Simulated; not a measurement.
Run report: ZrS, single-point calculation

System: ZrS (slab, 4 atoms in the cell).
Method: DFT PBEsol, scalar-relativistic, plane waves, PAW, PAW set soft_1, no spin polarisation.

The structure derives from an entry of the Crystallography Open Database. Figures and captions count atoms from 1; the log counts them from 0 in places.

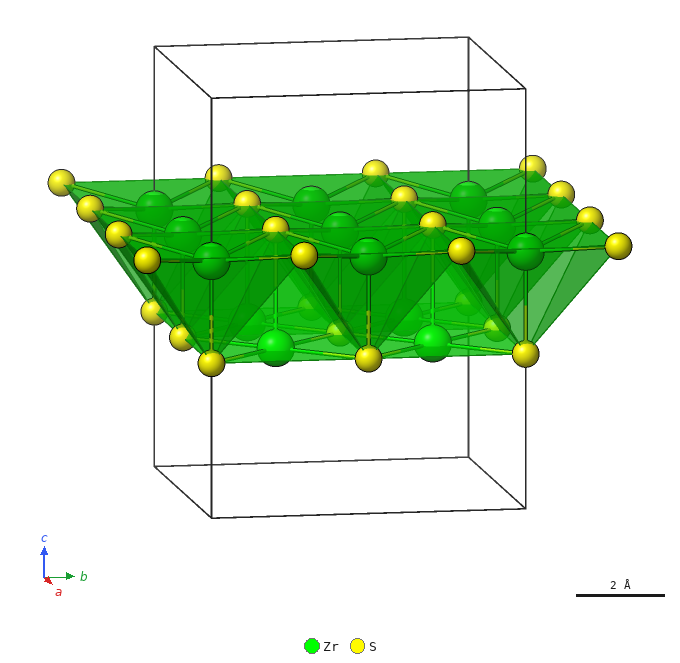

Fig. 1: The structure (polyhedral view of the 2 × 2 repeat of the cell, with the vacuum cut short, seen slightly off an axis; polyhedra are completed across the faces of the cell). An atom can appear more than once, as a periodic image.

### Input
```yaml
crystal:
  lattice:
    - [3.6534463451, 0.0, 0.0]
    - [0.0, 3.6534463451, 0.0]
    - [0.0, 0.0, 19.7439451094]
  atoms:
    - { symbol: Zr, position: [0.5, 0.5, 0.2025937561] }
    - { symbol: S, position: [0.0, 0.0, 0.2025937561] }
    - { symbol: Zr, position: [0.0, 0.0, 0.3226865056] }
    - { symbol: S, position: [0.5, 0.5, 0.3415702927] }
basis:
  ecutwfc: 420
kpoints:
  mp_grid: { grid: [7, 7, 1] }
hamiltonian:
  xc: pbesol
  pseudopotentials: { kind: paw, paw: { folder: soft_1 } }
scf:
  occupations: { method: gaussian, width: 0.1 }
output:
  forces: true
  eigenvalues: true
efield:
  axis: 3
  dipole_correction: true
  ramp_width: 0.04
```

Machine: 1 thread of Arm Neoverse V2, 24 GiB of memory available, shared host.

Launch command:
```bash
dft run input.yaml --threads 1 --pin off --max-ram 3072MiB --backend cpu --events-out ev --progress --plain --runs-dir out
```

### Log
```
Warning: [file] the record states the generating functional pbe (its physics header spells it `PBE`), which answers neither for hamiltonian.xc's functional nor for the pbesol family's — results may be inconsistent (PPs are generated against a specific XC)
Warning: [file] the record states the generating functional pbe (its physics header spells it `PBE`), which answers neither for hamiltonian.xc's functional nor for the pbesol family's — results may be inconsistent (PPs are generated against a specific XC)
Engine: dft, aarch64-unknown-linux-gnu
Pseudopotentials: kind: paw
Pseudopotential: Zr, paw, valence charge 12, recommended cutoff 420 eV (normal), [file]
Pseudopotential: S, paw, valence charge 6, recommended cutoff 420 eV (normal), [file]
Functional definition: PBEsol
  exchange = pbesol_x
  correlation = pbesol_c
Crystal: 4 atoms, lattice volume = 263.536 Å³
Basis set: ecut = 420 eV, 5137 PW (Γ), exchange–correlation on 50×50×270 points (8 copies of the dense FFT grid, shifted against one another)
Bands: 22, of which v1, the nominal top of the filled ones, is band 18 counted from 1 (17 counted from 0)
Symmetry: 8 space group operations
Space group: P4mm (ITA 99), of the structure as read, at distance tolerance 6.4e-5 Å
k-points: 10 of 49
Non-local potential: Zr, projectors of the file, l = 0: 3, l = 1: 2, l = 2: 2, l = 3: 1
Non-local potential: S, projectors of the file, l = 0: 2, l = 1: 2, l = 2: 1
PAW form: soft (Blöchl's): semilocal exchange-correlation on the pseudo side does not see the compensation charge
PAW frozen core: Zr, regenerated for the run's functional, and the local potential with it (the file was generated under x = pbe(κ = 0.804, μ = 0.2195149727645171), c = pbe(β = 0.06672455060314922))
PAW frozen core: S, regenerated for the run's functional, and the local potential with it (the file was generated under x = pbe(κ = 0.804, μ = 0.2195149727645171), c = pbe(β = 0.06672455060314922))
PAW one-centre angular grid: Zr, 590 points (default); XC on 64 Gauss nodes
PAW one-centre angular grid: S, 110 points (default); XC on 64 Gauss nodes
Initial density: superposition of atomic densities (neutral atoms: chi_scale 0, normalization atom)
Initial wavefunctions: pseudopotential atomic-orbital guess
Functional: x = pbesol(κ = 0.804, μ = 0.12345679012345678), c = pbesol(β = 0.046)
SCF iter   1: F=—  HF=-10033.389976 eV  |F-HF|=—  |Δ(HF+E_count)|=         —  Δρ=2.11e-2  dr2=5.15e0  ethr=3.10e-3  p=-0.000 e·Å  D=-2.38e-9 V/Å  ΔV_dip=0.00 eV  dr2_dipole=4.19e-2  V_vac-E_F(+/−)=5.89/5.89 eV  ⟨swp⟩=7.9  Hψ=1323  notcnv=0
efield: sawtooth ramp at fractional position 0.7521 (placed from the atoms, in the widest stretch of the axis that holds none; the zero of the levels goes with the place), width 0.0400; the density the first Hamiltonian is built on has a dipole p = -0.000 e·Å; the dipole correction subtracts the counter field D = -2.38e-9 V/Å, which shifts the + side's vacuum level by +0.00 eV against the − side's; the planar-averaged density in the ramp window peaks in size at 2.0e-8 e/Å³
preconditioner: auto → LDOS  [metal: Δε(μ)=0.083 eV  Ē_g=8.007 eV  σ=0.100 eV  W_gap=0.44  n_scr=32 (ndim 8)  ℏωp=10.2 eV  f_vac=0.620  D(μ)=2.87/eV (n_scr^D=8)  β→1.0]
SCF iter   2: F=—  HF=-10032.266791 eV  |F-HF|=—  |Δ(HF+E_count)|=    1.12e0  Δρ=1.62e-2  dr2=2.41e0  ethr=3.10e-3  p=-0.102 e·Å  D=-7.00e-2 V/Å  ΔV_dip=1.38 eV  dr2_dipole=4.31e-1  V_vac-E_F(+/−)=3.85/2.46 eV  ⟨swp⟩=7.9  Hψ=2143  notcnv=0
automatic band count: the SCF goes on with 26 bands, as 22 were too few: the levels above may hold too much charge
SCF iter   3: F=—  HF=-10032.055619 eV  |F-HF|=—  |Δ(HF+E_count)|=   2.11e-1  Δρ=5.16e-3  dr2=4.07e-1  ethr=3.10e-3  p=-0.036 e·Å  D=-2.44e-2 V/Å  ΔV_dip=0.48 eV  dr2_dipole=1.07e-3  V_vac-E_F(+/−)=4.24/3.76 eV  ⟨swp⟩=4.0  Hψ=677  notcnv=0  defer=21
SCF iter   4: F=—  HF=-10031.993561 eV  |F-HF|=—  |Δ(HF+E_count)|=   6.21e-2  Δρ=2.90e-3  dr2=3.78e-2  ethr=1.13e-3  p=-0.045 e·Å  D=-3.07e-2 V/Å  ΔV_dip=0.61 eV  dr2_dipole=8.48e-3  V_vac-E_F(+/−)=3.61/3.01 eV  ⟨swp⟩=2.7  Hψ=367  notcnv=0  defer=21
SCF iter   5: F=—  HF=-10031.988804 eV  |F-HF|=—  |Δ(HF+E_count)|=   4.76e-3  Δρ=1.01e-3  dr2=1.88e-2  ethr=1.05e-4  p=-0.039 e·Å  D=-2.65e-2 V/Å  ΔV_dip=0.52 eV  dr2_dipole=5.63e-3  V_vac-E_F(+/−)=3.53/3.01 eV  ⟨swp⟩=2.0  Hψ=383  notcnv=0  defer=21
SCF iter   6: F=—  HF=-10031.987249 eV  |F-HF|=—  |Δ(HF+E_count)|=   1.56e-3  Δρ=2.57e-4  dr2=9.97e-4  ethr=5.23e-5  p=-0.030 e·Å  D=-2.08e-2 V/Å  ΔV_dip=0.41 eV  dr2_dipole=3.96e-4  V_vac-E_F(+/−)=3.50/3.09 eV  ⟨swp⟩=1.8  Hψ=275  notcnv=0  defer=21
SCF iter   7: F=—  HF=-10031.987221 eV  |F-HF|=—  |Δ(HF+E_count)|=   2.74e-5  Δρ=1.26e-4  dr2=1.01e-4  ethr=2.77e-6  p=-0.027 e·Å  D=-1.86e-2 V/Å  ΔV_dip=0.37 eV  dr2_dipole=4.14e-6  V_vac-E_F(+/−)=3.46/3.09 eV  ⟨swp⟩=2.4  Hψ=386  notcnv=0  defer=21
SCF iter   8: F=—  HF=-10031.987222 eV  |F-HF|=—  |Δ(HF+E_count)|=   7.12e-7  Δρ=5.57e-5  dr2=2.22e-5  ethr=2.81e-7  p=-0.026 e·Å  D=-1.81e-2 V/Å  ΔV_dip=0.36 eV  dr2_dipole=4.90e-9  V_vac-E_F(+/−)=3.46/3.10 eV  ⟨swp⟩=2.6  Hψ=374  notcnv=0  defer=21
SCF iter   9: F=—  HF=-10031.987055 eV  |F-HF|=—  |Δ(HF+E_count)|=   1.67e-4  Δρ=2.35e-5  dr2=5.58e-6  ethr=6.15e-8  p=-0.026 e·Å  D=-1.77e-2 V/Å  ΔV_dip=0.35 eV  dr2_dipole=5.97e-7  V_vac-E_F(+/−)=3.46/3.11 eV  ⟨swp⟩=2.3  Hψ=321  notcnv=0  defer=20
SCF iter  10: F=—  HF=-10031.987055 eV  |F-HF|=—  |Δ(HF+E_count)|=   1.84e-7  Δρ=8.03e-6  dr2=4.56e-7  ethr=1.55e-8  p=-0.026 e·Å  D=-1.77e-2 V/Å  ΔV_dip=0.35 eV  dr2_dipole=1.51e-8  V_vac-E_F(+/−)=3.46/3.11 eV  ⟨swp⟩=2.2  Hψ=310  notcnv=0  defer=20
SCF iter  11: F=-10031.987055 eV  HF=-10031.987055 eV  |F-HF|=5.31e-9  |Δ(HF+E_count)|=   3.25e-8  Δρ=2.10e-6  dr2=2.48e-8  ethr=2.78e-10  p=-0.026 e·Å  D=-1.77e-2 V/Å  ΔV_dip=0.35 eV  dr2_dipole=5.39e-10  V_vac-E_F(+/−)=3.46/3.11 eV  ⟨swp⟩=14.5  Hψ=1529  notcnv=0
SCF 1 converged in 11 iterations: F = -10031.987055 eV  dr2 = 2.48e-8
  greatest PAW one-centre occupation: 0.995 electrons in one spin orbital (limit 2), on the Zr atom at site 2 (counted from 0), in its partial waves of l = 0
```

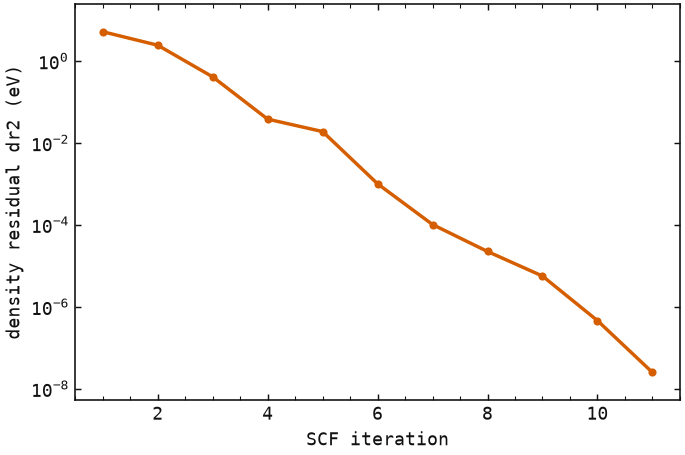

Fig. 2: Convergence of the self-consistent field: density residual dr2 against the SCF iteration. The residual falls at every step.

```
SCF converged after 11 iterations
Free energy (F): -10031.987055 eV
Harris-Foulkes:  -10031.987055 eV  (|F-HF|=5.31e-9)
Internal energy: -10031.948995 eV  (E = F + TS)
E sigma→0 (E₀):  -10031.968025 eV
Entropy (-TS):   -0.038060 eV (-9.515 meV/atom)
Fermi energy:    1.552918 eV
Dipole field:    D = -0.017674 V/Å  (p = -0.025740 e·Å, saw-weighted, corrected)
Work function:   Φ+ = 3.4558 eV   Φ− = 3.1069 eV
Levels:          The Fermi level and band energies are counted from a zero that moves with the ramp; work functions are not
--- Per-component energies (eV) ---
  E_band       = -598.472792
  E_kinetic    = 849.623378
  E_local      = -18221.730340  (includes V_loc(G=0)·N_el)
  E_nonlocal   = 221.653609
  E_hartree    = 8647.645655
  E_xc         = -485.229346
  E_vxc        = -532.518318  (∫ρ·V_xc dr)
  E_paw        = -7004.659183  (= ΣΔE_a)
  E_vpaw       = -210.728715  (= ΣTr[D̂ρ^β])
  E_aug_tail   = -0.000049  (compensation charges beyond the density's cutoff)
  E_efield     = 0.000227  (sawtooth field / dipole correction)
  E_vefield    = -0.078619  (∫n·V_field dr)
  E_ewald      = 5960.291713
  E_core_change = 0.455341  (= ΣΔE_core)
  E_smearing   = -0.038060  (= −TS)
  E_closure    = -0.000000  (closes the sum)
  Σ components = -10031.987055   (vs F -10031.987055, Δ=0.00e0)
--- Forces (eV/Å), atoms counted from 1 ---
  atom   1  Zr     0.00000000     0.00000000     1.96908304
  atom   2  S     -0.00000000     0.00000000    -1.97345581
  atom   3  Zr     0.00000000     0.00000000     0.08886624
  atom   4  S     -0.00000000     0.00000000    -0.08447532
  max |Σ_I F_I| component: 1.82e-5 eV/Å
--- Band table (eV; the first three rows and the last of 10) ---
  k-point 0: bands = ["-48.0610", "-47.9890", "-26.2879", "-26.1480", "-26.1480", "-26.0800", "-26.0333", "-26.0333", "-13.4763", "-12.9816", "-3.7450", "-3.3435", "-2.2627", "-2.2627", "-1.8979", "-1.8979", "-1.4166", "-0.0422", "1.2665", "1.3669", "1.5592", "1.5592", "2.2467", "3.2453", "3.6573", "4.2388"]
  k-point 1: bands = ["-48.0581", "-47.9878", "-26.2931", "-26.2050", "-26.1384", "-26.0745", "-26.0547", "-26.0327", "-13.3025", "-12.8420", "-3.8311", "-3.6148", "-3.0271", "-2.7722", "-2.7323", "-2.3995", "-0.4770", "0.6026", "1.2771", "1.4938", "1.5900", "2.4385", "3.0983", "3.7845", "3.8830", "4.2584"]
  k-point 2: bands = ["-48.0514", "-47.9851", "-26.3468", "-26.2797", "-26.1165", "-26.1147", "-26.0565", "-26.0333", "-12.8730", "-12.5113", "-4.7751", "-4.4796", "-3.5712", "-3.5157", "-3.1714", "-3.1550", "0.8964", "1.3680", "1.7677", "1.9064", "2.0661", "3.4647", "3.8131", "4.1618", "4.8396", "4.9873"]
  k-point 9: bands = ["-48.0357", "-47.9735", "-26.3321", "-26.3235", "-26.1988", "-26.1632", "-26.1497", "-26.1157", "-12.8408", "-12.5696", "-4.1619", "-3.8932", "-3.7178", "-3.3826", "-2.9927", "-2.5849", "-0.3263", "-0.1211", "2.8685", "3.2434", "3.4781", "3.7465", "4.2161", "4.3684", "4.5644", "4.7745"]
```

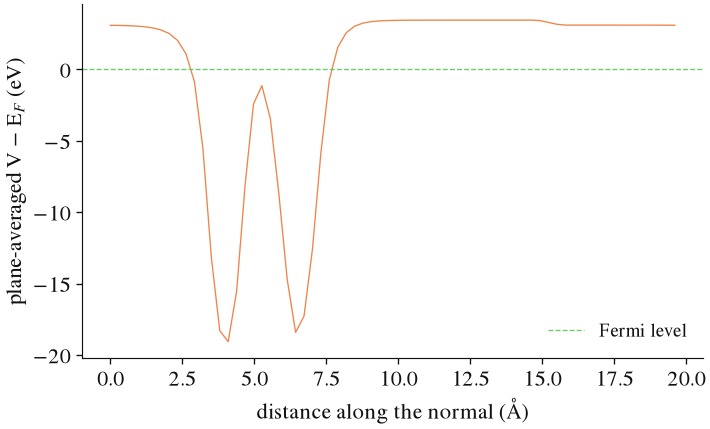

Fig. 3: Plane average of the electrostatic potential energy of an electron across the cell, from the Fermi level. The vacuum level lies 3.46 eV above the Fermi level on the upper side and 3.11 eV on the lower.

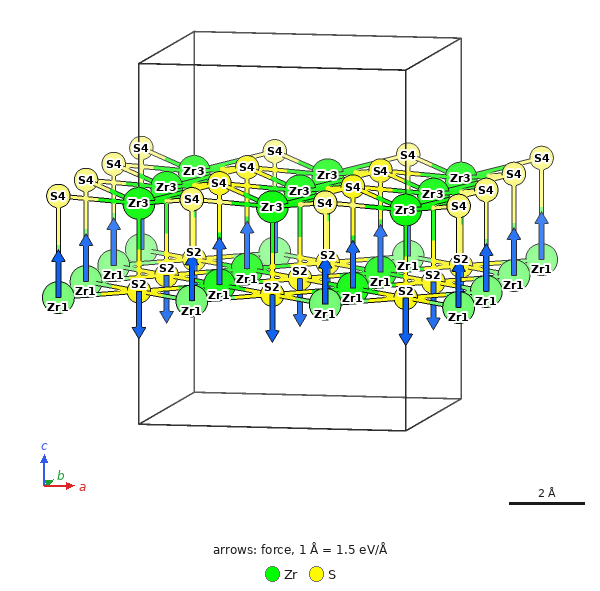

Fig. 4: Forces on the atoms as blue arrows (ball-and-stick view of the 2 × 2 repeat of the cell, with the vacuum cut short, seen slightly off an axis; neighbours outside the cell are drawn fainter; atoms are numbered from 1 in the order of the input); the smallest are left out. The largest act on S2 (1.97 eV/Å); Zr1 (1.97 eV/Å). The geometry is not a stationary point of this energy.

### Summary

```json
{"quantity": "outcome", "value": "converged"}
{"quantity": "electrons treated", "value": "36"}
{"quantity": "free energy", "value": "−10031.9871 eV"}
{"quantity": "work function, top face", "value": "3.46 eV"}
{"quantity": "work function, bottom face", "value": "3.11 eV"}
{"quantity": "Fermi energy", "value": "1.553 eV"}
{"quantity": "gap on the k-point mesh", "value": "none (metallic)"}
{"quantity": "work function (upper face)", "value": "3.46 eV"}
{"quantity": "largest force (length of the vector)", "value": "1.973 eV/Å"}
{"quantity": "wall time", "value": "8 s"}
{"quantity": "peak memory", "value": "0.38 GiB"}
```

The program warns: the PAW datasets were made with another functional.
